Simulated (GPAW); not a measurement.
The GPAW input:

```python
from ase import Atoms
from ase.dft.bandgap import bandgap
from ase.io import write
from ase.units import GPa
from gpaw import GPAW, PW, setup_paths

setup_paths.insert(0, '.')

atoms = Atoms(['N', 'N', 'N', 'N', 'N', 'N', 'N', 'N'],
              cell=[[5.56051766, 0.0, 0.0],
                    [0.0, 5.56051766, 0.0],
                    [0.0, 0.0, 5.56051766]],
              scaled_positions=[[0.05739733, 0.44260267, 0.55739733],
                                [0.44260267, 0.55739733, 0.05739733],
                                [0.55739733, 0.05739733, 0.44260267],
                                [0.94260267, 0.94260267, 0.94260267],
                                [0.94260267, 0.55739733, 0.44260267],
                                [0.55739733, 0.44260267, 0.94260267],
                                [0.44260267, 0.94260267, 0.55739733],
                                [0.05739733, 0.05739733, 0.05739733]],
              pbc=True)

calc = GPAW(mode=PW(800),
            xc='PBEsol',
            kpts={'size': (4, 4, 4), 'gamma': True},
            occupations={'name': 'fermi-dirac', 'width': 0.05},
            nbands=37,
            convergence={'density': 1e-05, 'energy': 1e-05},
            maxiter=150,
            txt='gpaw.txt')
atoms.calc = calc
energy = atoms.get_potential_energy()
forces = atoms.get_forces()
stress = atoms.get_stress()
calc.write('gs.gpw')
write('result.traj', atoms)
print(f'Energy: {energy:.6f} eV')
print('Forces (eV/A):')
print(forces.round(4))
print('Stress (GPa):', (stress / GPa).round(3))
print('Fermi level:', round(calc.get_fermi_level(), 4), 'eV')
print(f'Gap: {bandgap(calc)[0]:.4f} eV, direct: {bandgap(calc, direct=True)[0]:.4f} eV')

path = atoms.cell.bandpath('GXMGRX,MR', npoints=60, eps=1e-4)
bs_calc = calc.fixed_density(kpts=path, symmetry='off', nbands=65,
                             convergence={'bands': 'CBM+6.0', 'eigenstates': 1e-6}, txt='bands.txt')
bs = bs_calc.band_structure()
bs.write('bs.json')
print(f'Gap on the path: {bandgap(bs_calc)[0]:.4f} eV')
```

System: N, space group Pa-3 (No. 205), 8 atoms in the cell.

Method: PBEsol, PAW data sets generated in the run's folder for this functional, no spin polarisation, no spin-orbit coupling, 4×4×4 k mesh, 800 eV cutoff (GPAW 26.7.0).

What does the calculation give for the electronic structure? The path is Γ–X–M–Γ–R–X|M–R.

An insulator. The gap along this path is 7.24 eV, from the valence-band top at X to the conduction-band bottom at Γ; the smallest direct gap, at Γ, is only slightly larger at 7.27 eV. At Γ the top valence band lies only 0.03 eV lower. Two bands meet at the valence-band top at X: it is doubly degenerate (spin aside). The top valence band spans 0.3 eV and the lowest conduction band 0.7 eV. The direct gaps are 7.52 eV at X, 7.27 eV at Γ and 8.06 eV at M.

LDA, GGA and most meta-GGA functionals understate gaps.

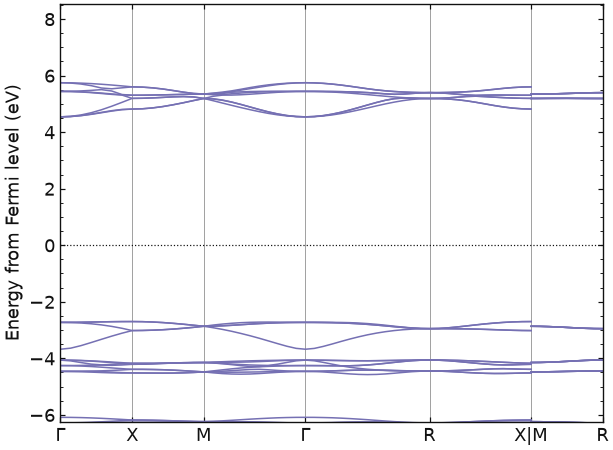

Band structure. Energies are counted from the Fermi level.

Time and hardware: the PBEsol band structure behind this (8 atoms in its input) took 3.2 min of wall time on one thread of AMD EPYC 9R45 (Zen 5). The host was shared, so the time is rough.
